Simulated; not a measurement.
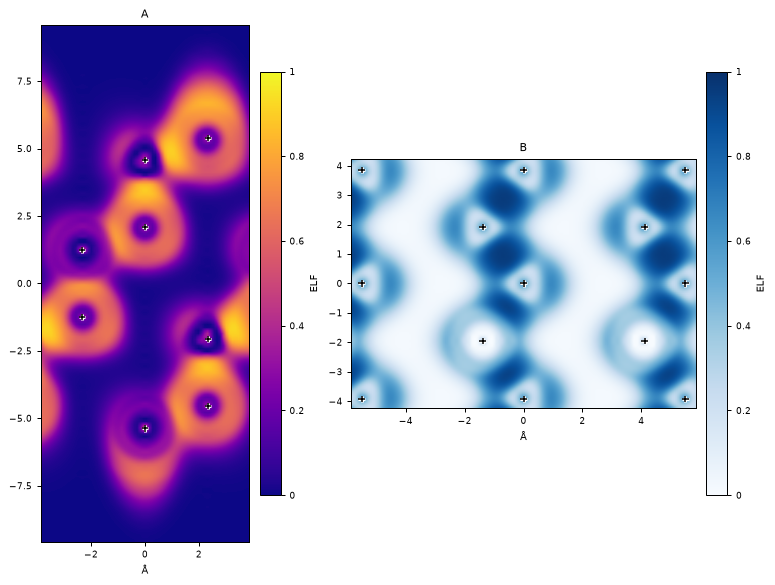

The ELF of 2 systems, each on a plane through atoms (crosses mark nuclei in the plane).

Theory: DFT PBE, scalar-relativistic, plane waves, PAW.

System 1: AlGaAs$_{2}$ (slab), the (110) plane of the calculation cell, a cut from vacuum to vacuum. Not relaxed (largest force component 0.6 eV/Å).

```yaml
crystal:
  lattice:
    - [4.05718, 0.00000, 0.00000]
    - [-2.02859, 3.51362, 0.00000]
    - [0.00000, 0.00000, 25.75798]
  atoms:
    - { symbol: Ga, position: [0.33333, 0.66667, 0.29117] }
    - { symbol: As, position: [0.66667, 0.33333, 0.32372] }
    - { symbol: Al, position: [0.66667, 0.33333, 0.42008] }
    - { symbol: As, position: [0.00000, 0.00000, 0.45167] }
    - { symbol: Ga, position: [0.00000, 0.00000, 0.54833] }
    - { symbol: As, position: [0.33333, 0.66667, 0.58088] }
    - { symbol: Al, position: [0.33333, 0.66667, 0.67724] }
    - { symbol: As, position: [0.66667, 0.33333, 0.70883] }
```

System 2: Si$_{7}$Ge, the (11̄0) plane of the conventional cell. Space group P-43m; a structure from a database of computed crystals, not necessarily the ambient phase.

```cif
data_structure
_symmetry_space_group_name_H-M 'P 1'
_symmetry_Int_Tables_number 1
_cell_length_a 5.5007
_cell_length_b 5.5007
_cell_length_c 5.5007
_cell_angle_alpha 90.000
_cell_angle_beta 90.000
_cell_angle_gamma 90.000
_cell_volume 166.44
loop_
_atom_site_label
_atom_site_type_symbol
_atom_site_fract_x
_atom_site_fract_y
_atom_site_fract_z
_atom_site_occupancy
Si1 Si 0.25290 0.25290 0.25290 1
Si2 Si 0.00000 0.50000 0.50000 1
Si3 Si 0.50000 0.50000 0.00000 1
Si4 Si 0.50000 0.00000 0.50000 1
Si5 Si 0.74710 0.25290 0.74710 1
Si6 Si 0.74710 0.74710 0.25290 1
Si7 Si 0.25290 0.74710 0.74710 1
Ge1 Ge 0.00000 0.00000 0.00000 1
```

> Match each panel to its system.

Panel A is system 1, AlGaAs$_{2}$: the plane holds Ga, As and Al. Al–As (2.48 Å): the ELF peaks at about 0.90 between the atoms. Panel B is system 2, Si$_{7}$Ge: the plane holds Si and Ge. Si–Si (2.37 Å): the ELF peaks at about 0.95 between the atoms; a shared electron pair.

Wall-clock times with 8 atoms in the input: PBE cell relaxation, 19 s on 2 threads of Intel Xeon 6975P-C (Granite Rapids); PBE single point, 78 s on one thread of Intel Xeon at 2.5 GHz (Skylake/Cascade Lake). Launch command of the longer: `dft run input.yaml --threads 1 --pin off --max-ram 2560MiB --backend cpu --events-out ev --progress --plain --runs-dir out`. Each time covers all that its run computed. The hosts were shared, so the times are rough. The program was a development build.
